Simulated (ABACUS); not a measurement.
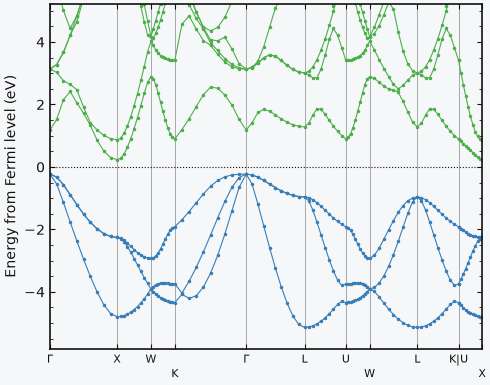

Band structure. Energies are counted from the Fermi level.

What lattice type does the k path imply?

Answer. A face-centred cubic lattice: the path Γ–X–W–K–Γ–L–U–W–L–K|U–X runs through the special points of its Brillouin zone.

System: antifluorite-type Mg2Ge, space group Fm-3m (No. 225), 3 atoms in the primitive cell.

```
Ge Mg
1.0
     0.00000    3.18900    3.18900
     3.18900    0.00000    3.18900
     3.18900    3.18900    0.00000
Ge Mg
1 2
Direct
  0.00000 0.00000 0.00000
  0.75000 0.75000 0.75000
  0.25000 0.25000 0.25000
```

Level of theory: r2SCAN, SG15 ONCV 1.2 PBE, no spin polarisation, no spin-orbit coupling, 1320 eV cutoff, Fermi-Dirac smearing of 0.05 eV; code ABACUS 3.10.1.

Metal, semiconductor or insulator, and what is the gap?

Answer. The bands leave a gap. The gap along this path is 0.46 eV and indirect, from the valence-band top at Γ to the conduction-band bottom at X; the smallest direct gap is 1.41 eV, at Γ.

What are the direct gaps at W, Γ and X?

Answer. The direct gaps are 5.81 eV at W, 1.41 eV at Γ and 2.49 eV at X.

How many bands meet at the valence-band top?

Answer. Three bands meet at the valence-band top at Γ: it is triply degenerate (spin aside).

The density is read from an earlier self-consistent run, whose mesh may be coarse. The potentials were made for another functional. Spin-orbit coupling is left out, which matters for Ge.

Cost: the ABACUS run behind this (3 atoms in its input, one SCF iteration) needed 2.3 min (wall time) on 4 MPI ranks of Intel Xeon Platinum 8488C (Sapphire Rapids). Launch command: `OMP_NUM_THREADS=1 mpirun -np 4 abacus > log`. The host was shared with other jobs.
